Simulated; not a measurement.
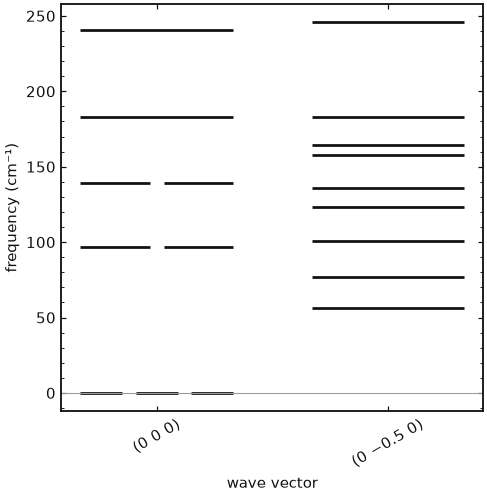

The figure shows the phonon frequencies at several wave vectors (in fractions of the reciprocal vectors of the given cell). Imaginary frequencies are drawn as negative.

Calculation: harmonic phonon frequencies at the irreducible points of a q mesh with atoms at rest in the given cell, q in fractions of the reciprocal cell vectors, no long-range term at q = 0, imaginary frequencies are negative, the first points where there are many; plane waves with PAW datasets. Level: PBE, no spin polarisation.

For which of these solids was it computed?
A. ScAl₂, Fd-3m (No. 227), 18.2 Å³/atom
B. LiF, Fm-3m (No. 225), 8.4 Å³/atom
C. ZrSe₂, P-3m1 (No. 164), 28.7 Å³/atom

C, ZrSe₂: modes from 0.0 to 245.7 cm⁻¹. The others give: LiF, modes from 0.0 to 603.1 cm⁻¹; ScAl₂, modes from 0.0 to 458.1 cm⁻¹.

For ScAl₂, limits of the calculation: metal sensitive to the k mesh.

For ZrSe₂, limits of the calculation: a crossing between the sampled k points may be missed; response not fully shown to be converged on the k mesh; vibrations at or below zero.

Cost: 3 timed runs behind this (PBE phonon) needed 32 s to 13 min of wall time each, on 1 to 4 threads of Arm Neoverse V2 or Intel Xeon 6975P-C (Granite Rapids). The hosts were shared, so the times are rough. The program was a development build.
